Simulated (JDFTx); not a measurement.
Ni: single-point calculation at one volume of an equation of state

System: Ni (1 atom in the cell).
Method: Kohn-Sham DFT of a periodic cell, PBEsol, PseudoDojo-SR-PBEsol-0.4.1-standard, spin-polarised (JDFTx 1.7.0 (patched build)).

The structure derives from a Materials Project entry. It belongs to a series of runs on one base structure; here: volume scaled by 0.94.

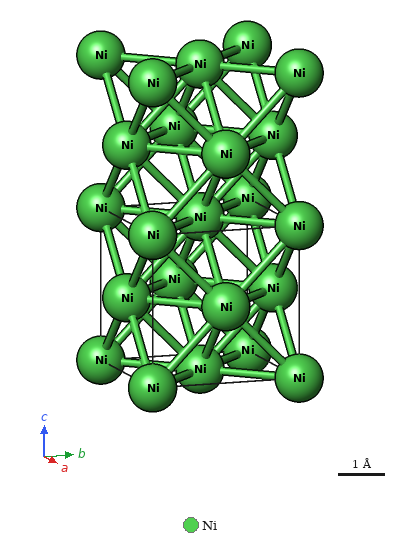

The structure (ball-and-stick view of the cell 4 times as large as that of the calculation, set on its symmetry axes, repeated 1 × 1 × 2, seen slightly off an axis).

Input file
```
lattice Face-Centered Cubic 6.4330143964
coords-type Lattice
ion Ni     0.0000000000     0.0000000000     0.0000000000 1

ion-species pseudo/Ni.upf
elec-cutoff 49
elec-ex-corr gga-PBEsol
kpoint-folding 13 13 13
elec-smearing Fermi 0.0018374661
elec-n-bands 15
spintype z-spin
initial-magnetic-moments Ni 1
elec-initial-magnetization 1 no
electronic-SCF nIterations 100 energyDiffThreshold 1e-09
electronic-minimize nIterations 30 energyDiffThreshold 1e-7
forces-output-coords Cartesian

dump-name run.$VAR
dump End Ecomponents EigStats BandEigs Kpoints Forces Stress
```

Run on 1 thread of Arm Neoverse V1, 24 GiB of memory available, shared host.

Command:
```bash
jdftx -c 1 -i Ni.in -o Ni.out
```

The program's output
```
*************** JDFTx 1.7.0 (patched build) ***************

Input parsed successfully to the following command list (including defaults):
[... the input with its defaults ...]

---------- Setting up symmetries ----------

Found 48 point-group symmetries of the bravais lattice
Found 48 space-group symmetries with basis
Applied RMS atom displacement 0 bohrs to make symmetries exact.

---------- Initializing the Grid ----------
R =
[            0      3.21651      3.21651  ]
[      3.21651            0      3.21651  ]
[      3.21651      3.21651            0  ]
unit cell volume = 66.5554
G =
[  -0.976709   0.976709   0.976709  ]
[   0.976709  -0.976709   0.976709  ]
[   0.976709   0.976709  -0.976709  ]
Minimum fftbox size, Smin = [  32  32  32  ]
Chosen fftbox size, S = [  32  32  32  ]

---------- Exchange Correlation functional ----------
Initalized PBEsol GGA exchange.
Initalized PBEsol GGA correlation.

---------- Setting up pseudopotentials ----------
Width of ionic core gaussian charges (only for fluid interactions / plotting) set to 0

Reading pseudopotential file 'pseudo/Ni.upf':
  'Ni' pseudopotential, 'PBESOL' functional
  Generated using ONCVPSP code by D. R. Hamann
  18 valence electrons, 4 orbitals, 6 projectors, 1001 radial grid points, with lMax = 2
    3S    l: 0   occupation:  2.0   eigenvalue: -4.070998
    3P    l: 1   occupation:  6.0   eigenvalue: -2.618562
    3D    l: 2   occupation:  8.0   eigenvalue: -0.327098
    4S    l: 0   occupation:  2.0   eigenvalue: -0.208097
  Core radius for overlap checks: 1.60 bohrs.

Initialized 1 species with 1 total atoms.

Folded 1 k-points by 13x13x13 to 2197 k-points.

---------- Setting up k-points, bands, fillings ----------
Reduced to 84 k-points under symmetry.
Computing the number of bands and number of electrons
Calculating initial fillings.
nElectrons:  18.000000   nBands: 15   nStates: 168

----- Setting up reduced wavefunction bases (one per k-point) -----
average nbasis = 1090.243 , ideal nbasis = 1090.364

---------- Setting up ewald sum ----------
Optimum gaussian width for ewald sums = 1.639784 bohr.
Real space sum over 2197 unit cells with max indices [  6  6  6  ]
Reciprocal space sum over 2197 terms with max indices [  6  6  6  ]

---------- Allocating electronic variables ----------
Initializing wave functions:  linear combination of atomic orbitals
Note: number of bands (15) exceeds available atomic orbitals (10)
Ni (M=1) pseudo-atom majority spin occupations:   s ( 1 0.5 )  p ( 3 )  d ( 5 )
Ni (M=1) pseudo-atom minority spin occupations:   s ( 1 0 )  p ( 3 )  d ( 4.5 )
	FillingsUpdate:  mu: +1.512807618  nElectrons: 18.000000  magneticMoment: [ Abs: 0.01643  Tot: +0.00000 ]
LCAOMinimize: Iter:   0  F: -162.5521149592721883  |grad|_K:  7.296e-03  alpha:  1.000e+00
	FillingsUpdate:  mu: +1.351393874  nElectrons: 18.000000  magneticMoment: [ Abs: 0.08322  Tot: +0.05411 ]
LCAOMinimize: Iter:   1  F: -163.1913546214317421  |grad|_K:  9.212e-03  alpha:  2.290e-01  linmin: -1.328e-01  cgtest:  5.192e-01
	FillingsUpdate:  mu: +0.672688229  nElectrons: 18.000000  magneticMoment: [ Abs: 0.63140  Tot: +0.60958 ]
[... 17 lines of inner loops ...]
LCAOMinimize: Iter:   8  F: -164.0725845212174079  |grad|_K:  4.225e-07  alpha:  6.527e-01  linmin:  4.243e-05  cgtest: -1.422e-04
	FillingsUpdate:  mu: +0.772372697  nElectrons: 18.000000  magneticMoment: [ Abs: 0.69388  Tot: +0.62834 ]
LCAOMinimize: Iter:   9  F: -164.0725845229620177  |grad|_K:  2.655e-08  alpha:  5.172e-01  linmin:  8.177e-04  cgtest: -1.510e-02
LCAOMinimize: Converged (|Delta F|<1.000000e-06 for 2 iters).

-------- Electronic minimization -----------
Will mix electronic density at each iteration.
	FillingsUpdate:  mu: +0.772372697  nElectrons: 18.000000  magneticMoment: [ Abs: 0.69388  Tot: +0.62834 ]
	FillingsUpdate:  mu: +0.771891567  nElectrons: 18.000000  magneticMoment: [ Abs: 0.69388  Tot: +0.62834 ]
SCF: Cycle:  0   F: -164.079783402677805   dF: -7.199e-03   |Residual|: 4.562e-02   |deigs|: 3.380e-01
	FillingsUpdate:  mu: +0.760320388  nElectrons: 18.000000  magneticMoment: [ Abs: 0.70275  Tot: +0.63096 ]
SCF: Cycle:  1   F: -164.080670578470404   dF: -8.872e-04   |Residual|: 1.623e-02   |deigs|: 1.124e-02
	FillingsUpdate:  mu: +0.764800493  nElectrons: 18.000000  magneticMoment: [ Abs: 0.69712  Tot: +0.62297 ]
SCF: Cycle:  2   F: -164.080921396186511   dF: -2.508e-04   |Residual|: 7.186e-03   |deigs|: 3.934e-03
	FillingsUpdate:  mu: +0.764761474  nElectrons: 18.000000  magneticMoment: [ Abs: 0.70078  Tot: +0.62725 ]
SCF: Cycle:  3   F: -164.080926181793245   dF: -4.786e-06   |Residual|: 9.824e-04   |deigs|: 3.622e-04
	FillingsUpdate:  mu: +0.764713505  nElectrons: 18.000000  magneticMoment: [ Abs: 0.70030  Tot: +0.62568 ]
SCF: Cycle:  4   F: -164.080926300587635   dF: -1.188e-07   |Residual|: 4.776e-04   |deigs|: 3.363e-05
	FillingsUpdate:  mu: +0.764727454  nElectrons: 18.000000  magneticMoment: [ Abs: 0.70022  Tot: +0.62584 ]
SCF: Cycle:  5   F: -164.080926315303685   dF: -1.472e-08   |Residual|: 1.245e-04   |deigs|: 2.216e-05
	FillingsUpdate:  mu: +0.764729554  nElectrons: 18.000000  magneticMoment: [ Abs: 0.70035  Tot: +0.62598 ]
SCF: Cycle:  6   F: -164.080926318216058   dF: -2.912e-09   |Residual|: 3.415e-05   |deigs|: 1.147e-05
	FillingsUpdate:  mu: +0.764730658  nElectrons: 18.000000  magneticMoment: [ Abs: 0.70040  Tot: +0.62600 ]
SCF: Cycle:  7   F: -164.080926318892978   dF: -6.769e-10   |Residual|: 1.557e-05   |deigs|: 1.043e-05
	FillingsUpdate:  mu: +0.764732115  nElectrons: 18.000000  magneticMoment: [ Abs: 0.70040  Tot: +0.62601 ]
SCF: Cycle:  8   F: -164.080926319075473   dF: -1.825e-10   |Residual|: 4.227e-06   |deigs|: 1.141e-05
SCF: Converged (|Delta E|<1.000000e-09 for 2 iters).

Setting wave functions to eigenvectors of Hamiltonian

# Stress tensor in Cartesian coordinates [Eh/a0^3]:
[ -0.000458807            0            0  ]
[            0 -0.000458807            0  ]
[            0            0 -0.000458807  ]

# Ionic positions in lattice coordinates:
ion Ni   0.000000000000000   0.000000000000000   0.000000000000000 1

# Forces in Cartesian coordinates:
force Ni   0.000000000000000   0.000000000000000  -0.000000000000000 1

# Energy components:
   Eewald =     -115.4587274702960400
       EH =       44.2303731386286856
     Eloc =     -127.5379156487644252
      Enl =      -26.5101288662390751
      Exc =      -21.2550915746706757
 Exc_core =        3.5694259697596946
       KE =       78.8815766407414998
-------------------------------------
     Etot =     -164.0804878108403386
       TS =        0.0004385082351300
-------------------------------------
        F =     -164.0809263190754734

IonicMinimize: Iter:   0  F: -164.080926319075473  |grad|_K:  0.000e+00
IonicMinimize: Converged (|grad|_K<1.000000e-04).

#--- Lowdin population analysis ---
# oxidation-state Ni +0.220
# magnetic-moments Ni +0.653

Dumping 'run.eigStats' ...
	eMin: -3.039891 at state 0 ( [ +0.000000 +0.000000 +0.000000 ] spin 1 )
	HOMO: +0.763541 at state 147 ( [ +0.076923 +0.307692 +0.461538 ] spin -1 )
	mu  : +0.764732
	LUMO: +0.764844 at state 125 ( [ +0.000000 +0.307692 -0.384615 ] spin -1 )
	eMax: +2.127183 at state 125 ( [ +0.000000 +0.307692 -0.384615 ] spin -1 )
	HOMO-LUMO gap: +0.001303
	Optical gap  : +0.004858 at state 132 ( [ +0.000000 +0.461538 -0.461538 ] spin -1 )
Done!
```

Summary

```json
{"quantity": "outcome", "value": "converged"}
{"quantity": "space group (tolerance 0.01 Å)", "value": "Fm-3m (225)"}
{"quantity": "electrons treated", "value": "18"}
{"quantity": "free energy", "value": "−4464.8695 eV"}
{"quantity": "Fermi energy", "value": "20.809 eV"}
{"quantity": "gap on the k-point mesh", "value": "none (metallic)"}
{"quantity": "net moment of the cell", "value": "0.63 μB"}
{"quantity": "integrated absolute moment", "value": "0.70 μB"}
{"quantity": "pressure", "value": "13.50 GPa"}
{"quantity": "largest force (length of the vector)", "value": "under 0.001 eV/Å"}
{"quantity": "wall time", "value": "82 s"}
{"quantity": "peak memory", "value": "0.13 GiB"}
```

The cell is under a pressure of 13.5 GPa at this level, so it is not at its volume of zero pressure.
